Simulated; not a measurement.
The coordinates of a crystal:

```
B N
1.0
     2.55394    0.00000    0.00000
    -1.27697    2.21178    0.00000
     0.00000    0.00000    4.22685
B N
2 2
Direct
  0.66667 0.33333 0.99972
  0.33333 0.66667 0.49972
  0.66667 0.33333 0.60753
  0.33333 0.66667 0.10753
```

> Work out the structure from the coordinates.

The material is BN. Space group: P6_3mc (No. 186). Lattice: primitive hexagonal. This arrangement goes by the name wurtzite. Content of the cell: 2 B, 2 N (Z = 2). B is coordinated by four N in a distorted tetrahedral arrangement at 1.54 to 1.66 Å. N is coordinated by four B in a distorted tetrahedral arrangement at 1.54 to 1.66 Å. The bonds build a three-dimensional framework.

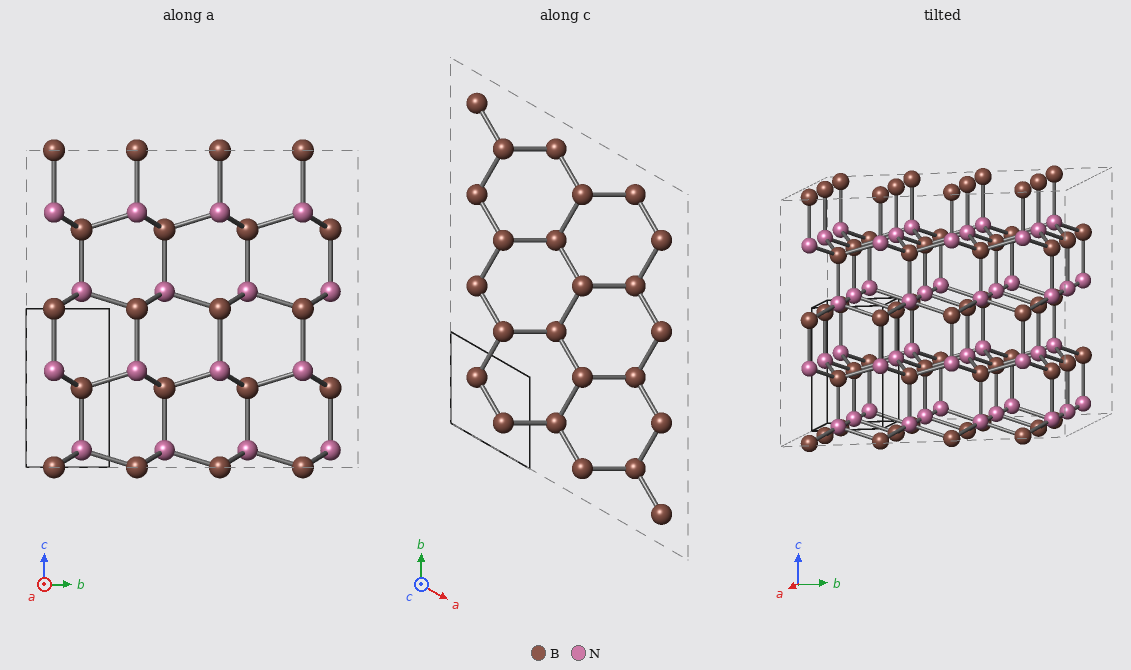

Ball-and-stick drawing of the structure, looking along the a axis, along the c axis and slightly off an axis. The structure is repeated 3×4×2 times; solid lines mark one conventional unit cell. Colours: boron brown, nitrogen pink.

It goes back to a structure listed in the Materials Project. The cell was then strained or its atoms displaced on purpose. A calculation with the program used it as input.

At this level of theory the cell isn't at rest (force components up to 1.4 eV/Å), so its distances can differ from those at equilibrium, the more so the softer the solid.

Run time: the PBEsol single point behind this (4 atoms in its input) took 3.9 s on one thread of Intel Xeon at 2.5 GHz (Skylake/Cascade Lake), with a peak memory of 0.32 GiB. Launch command: `dft run input.yaml --threads 1 --pin off --max-ram 2560MiB --backend cpu --events-out ev --progress --plain --runs-dir out`. The host was shared, so the time is rough. The program was a development build.
